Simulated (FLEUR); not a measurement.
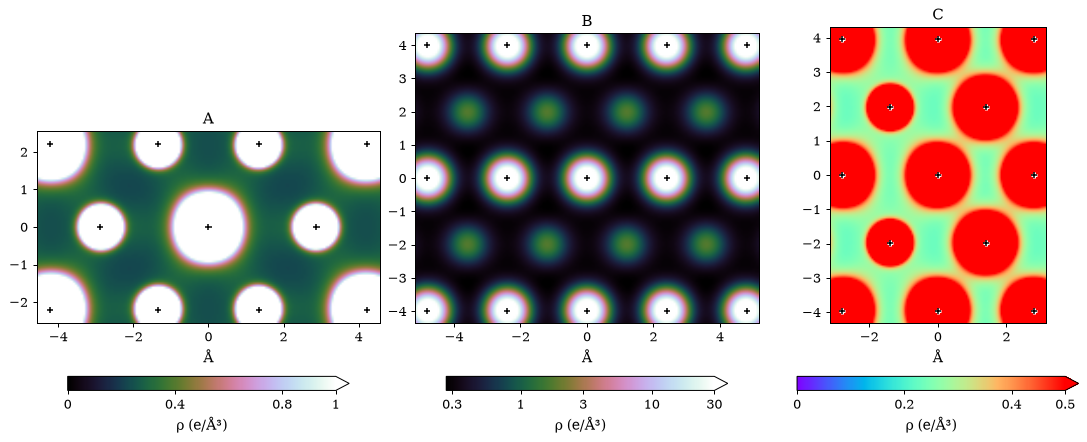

The electron density of 3 systems, each on a plane through atoms (crosses mark nuclei in the plane).

All numbers below come from FLEUR MaX-R8.1 (later development tree), Kohn-Sham DFT of a periodic cell, PBEsol, all-electron.

System 1: AlNi3, the (101) plane of the conventional cell. Space group Fm-3m; a cell that goes back to a database of computed crystals (as listed there, or changed since), not necessarily the ambient phase; spin-polarised.

System 2: Al2Ru, the (11̄0) plane of the conventional cell. Space group I4/mmm; a cell that goes back to a database of computed crystals (as listed there, or changed since), not necessarily the ambient phase.

```
Ru Al
1.0
     3.12084    0.00000    0.00000
     0.00000    3.12084    0.00000
     0.00000    0.00000    8.44361
Ru Al
2 4
Direct
  0.00000 0.00000 0.00000
  0.50000 0.50000 0.50000
  0.00000 0.00000 0.34080
  0.50000 0.50000 0.84080
  0.00000 0.00000 0.65920
  0.50000 0.50000 0.15920
```

System 3: Ni, the (010) plane of the conventional cell. Space group P6₃/mmc; a cell that goes back to a database of computed crystals (as listed there, or changed since), not necessarily the ambient phase; spin-polarised.

```cif
data_structure
_symmetry_space_group_name_H-M 'P 1'
_symmetry_Int_Tables_number 1
_cell_length_a 2.4065
_cell_length_b 2.4065
_cell_length_c 4.0038
_cell_angle_alpha 90.000
_cell_angle_beta 90.000
_cell_angle_gamma 120.000
_cell_volume 20.08
loop_
_atom_site_label
_atom_site_type_symbol
_atom_site_fract_x
_atom_site_fract_y
_atom_site_fract_z
_atom_site_occupancy
Ni1 Ni 0.66667 0.33333 0.75000 1
Ni2 Ni 0.33333 0.66667 0.25000 1
```

Match each panel to its system.

Panel A is system 2, Al2Ru: the plane holds Ru and Al. Al–Ru (2.58 Å): ρ at the midpoint is about 0.38 e/Å³, with its minimum of 0.3 e/Å³ about 0.9 Å from Al. Panel B is system 3, Ni: the plane holds Ni. Ni–Ni (2.41 Å): ρ is about 0.37 e/Å³ halfway. Panel C is system 1, AlNi3: the plane holds Ni and Al. Ni–Ni (2.43 Å): ρ at the midpoint is about 0.35 e/Å³.

Time and hardware: 3 timed runs behind this (PBEsol single point; inputs of 2 to 4 atoms) needed 2 to 13 min of wall time each, on one thread of various AMD EPYC, Arm Neoverse and Intel Xeon processors. Launch command: `inpgen -f crystal.txt -profile fastHighL; fleur_MPI`. The hosts were shared with other jobs, which can slow a run.
